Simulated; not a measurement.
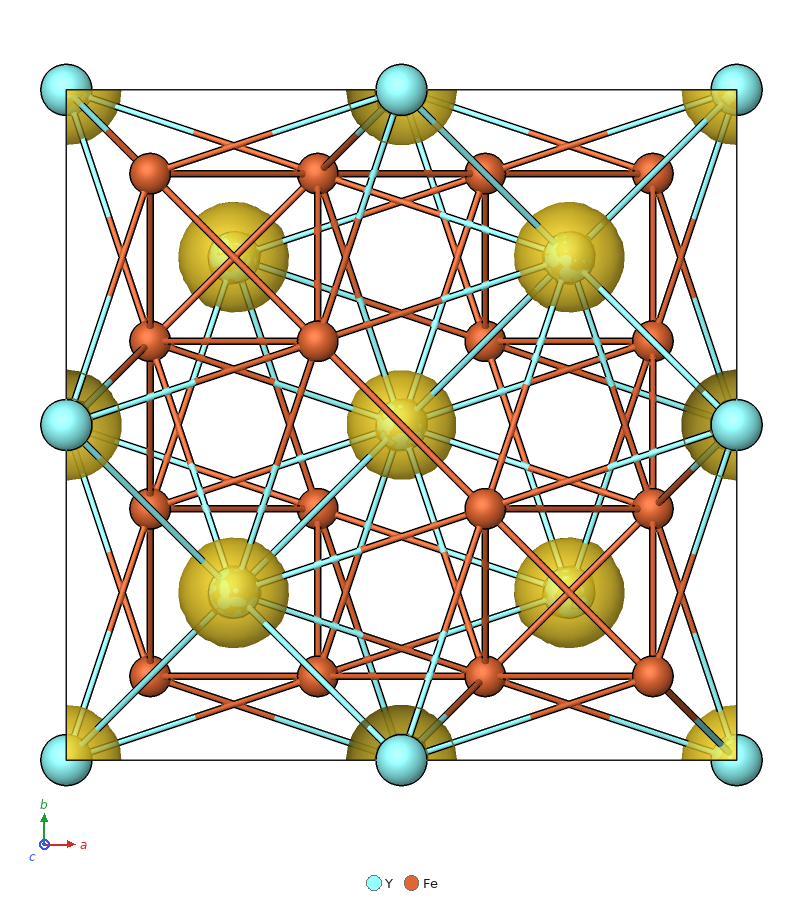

YFe2. Density of the Kohn–Sham states from −22.2 to −21.2 eV about the Fermi level (a separate group of bands (semicore or deep states)), scaled to one electron a cell: yellow surface at 0.15 1/Å³, in the conventional cell seen along the c axis.

Space group Fd-3m; the calculation finds a residual pressure of about −3 GPa at this fixed cell; spin-polarised. Net moment 6.8 μB in the 6-atom cell of the calculation; other magnetic orders weren't tried. The cell comes from a database of computed structures, not from a measurement.

Level of theory: DFT PBE, scalar-relativistic, plane waves, PAW.

In a PAW calculation such maps are meaningful between the atoms, not at the nuclei.

> Which atoms and orbitals make up these states?

Löwdin projections on the PAW files' atomic orbitals give Y 4p (over 95 %).
In space (atomic cells sized by Bader volumes) the density divides as Y over 95 % and Fe little.
It nearly vanishes midway along the shortest Fe–Fe contact.
It nearly vanishes midway along the shortest Fe–Y contact.
The group holds 12 electrons when full, in the cell of the calculation (6 atoms).
Little of the density lies between the atoms' surroundings.

Run time: 26 s on 2 threads of Arm Neoverse N1, with other jobs on the host, peak memory 0.59 GiB.
